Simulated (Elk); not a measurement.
**Energy of CuI along an even scaling of the cell**

System: CuI (2 atoms in the cell).
Method: Kohn-Sham DFT of a periodic cell, PBEsol, APW+lo converged, no spin polarisation (Elk 11.2.3 (patched build)).

The 7 runs differ only in the geometry, by an even scaling of the cell at fixed fractional positions. The structure derives from an entry of the Crystallography Open Database.

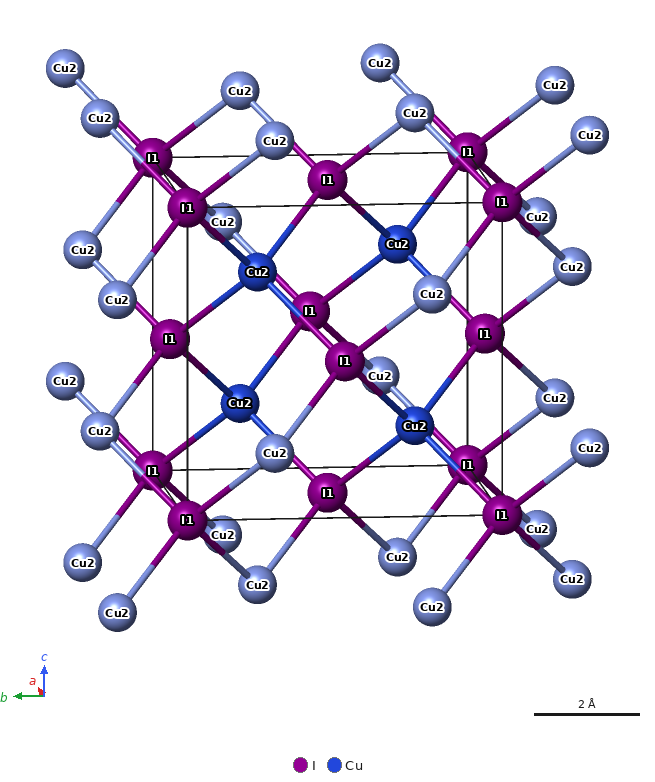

Figure 1. The structure of run 4 (ball-and-stick view of the cell 4 times as large as that of the calculation, set on its symmetry axes, seen at an oblique angle; neighbours outside the cell are drawn fainter; atoms are numbered from 1 in the order of the input). An atom can appear more than once, as a periodic image.

## Input of run 4
```
tasks
  0

xctype
  22

rgkmax
  10.0

gmaxvr
  20.0

lmaxapw
  10

lmaxo
  8

nrmtscf
  1.5

nxlo
  2

lorbcnd
  .true.

nempty
  8

epspot
  1e-06

epsengy
  1e-05

maxscl
  120

stype
  3

swidth
  0.001837466

tforce
  .true.

sppath
  './'

avec
  0.00000000000 5.72870474680 5.72870474680
  5.72870474680 0.00000000000 5.72870474680
  5.72870474680 5.72870474680 0.00000000000

atoms
  2
  'I.in'
  1
  0.0000000000 0.0000000000 0.0000000000   0.000 0.000 0.000
  'Cu.in'
  1
  0.7500000000 0.7500000000 0.7500000000   0.000 0.000 0.000

ngridk
  8 8 8
```

Command:
```bash
OMP_NUM_THREADS=2 elk
```

Lattice vectors (Å) and fractional positions of run 4:
```
   0.000000    3.031500    3.031500
   3.031500    0.000000    3.031500
   3.031500    3.031500    0.000000
I   0.000000  0.000000  0.000000
Cu  0.750000  0.750000  0.750000
```

Run 6 differs from it as follows:
```diff
-  0.00000000000 5.72870474680 5.72870474680
-  5.72870474680 0.00000000000 5.72870474680
-  5.72870474680 5.72870474680 0.00000000000
+  0.00000000000 5.80409108597 5.80409108597
+  5.80409108597 0.00000000000 5.80409108597
+  5.80409108597 5.80409108597 0.00000000000
```

## Results, with one run withheld

```tsv
run	volume per atom (Å³)	free energy per atom, from the lowest run given (meV)	gap on the mesh (eV)
1	26.188	0.00	1.17
2	26.745	1.66	1.11
3	27.302	6.52	1.06
4	27.859	14.26	1.01
5	28.417	24.39	0.96
6	28.974	?	?
7	29.531	50.85	0.87
```

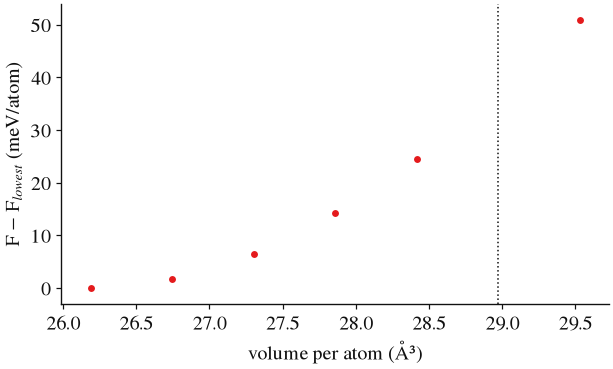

Figure 2. Free energy per atom of the runs given; the dotted line marks run 6.

Estimate the energy of run 6 from the others.

A cubic polynomial in V^(−2/3) (the Birch–Murnaghan form), fitted to the 6 runs given, misses them by at most 0.03 meV per atom. With x = V^(−2/3) − 0.10940 Å⁻², it reads F = 10.838 − 5422.1 x + 6.6118e+05 x² + 4.2442e+06 x³ (meV per atom). At run 6 it gives 36.70 meV per atom, and the run itself gives 36.71. The fit has its minimum at 26.204 Å³ per atom, where V d²F/dV² gives 49.7 GPa: the bulk modulus at this level, since symmetry fixes the shape and the positions. The gap on the mesh goes, without turning, from 1.17 eV in run 1 to 0.87 eV in run 7; run 6 has 0.91 eV. These are gaps of this functional on this mesh, which can miss the band edges; they aren't the measured gap.

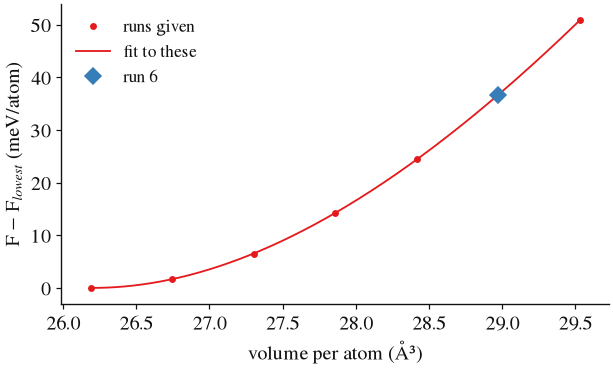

Figure 3. The fit and the withheld run.

## End of the output (run 6)
```
[...]
 interstitial                :    3.843114896
 muffin-tins (core leakage)
  species : 1 (I)
   atom 1                    :    50.36372120     (  0.5832486548E-03)
  species : 2 (Cu)
   atom 1                    :    27.79316390     (  0.4233797158E-03)
 total in muffin-tins        :    78.15688510
 total calculated charge     :    81.99900491
 total charge                :    82.00000000
 error                       :   0.9950937984E-03

┌──────────────────────────────┐
│ Self-consistent loop stopped │
└──────────────────────────────┘

Warning : core states of species 1 leak from the muffin-tin :   0.5832486548E-03

Warning : core states of species 2 leak from the muffin-tin :   0.4233797158E-03

Wrote STATE.OUT

Warning : forces can be off the total's slope at a low rgkmax or by a GGA

Forces :
 species :    1 (I)
  atom :    1
   Hellmann-Feynman          :     0.00000000    0.00000000    0.00000000
   IBS                       :    -0.00000000   -0.00000000   -0.00000000
   total force               :    -0.00000000    0.00000000    0.00000000
   total magnitude           :     0.00000000
 species :    2 (Cu)
  atom :    1
   Hellmann-Feynman          :     0.00000000   -0.00000000   -0.00000000
   IBS                       :    -0.00000000    0.00000000    0.00000000
   total force               :     0.00000000    0.00000000   -0.00000000
   total magnitude           :     0.00000000
```

The program warns: core states of species 1 leak from the muffin-tin; core states of species 2 leak from the muffin-tin; forces can be off the total's slope: 2 to 8 per cent in diamond at rgkmax 7 and under, 4e-4 Ha/bohr in iron by PBE: check them with a larger rgkmax.

Run times: 7 timed runs behind this (PBEsol equation of state; inputs of 2 atoms) took 2.5 to 3 min of wall time each (median 2.8 min), on 2 threads of Arm Neoverse V2. The hosts were shared with other jobs, which can slow a run.
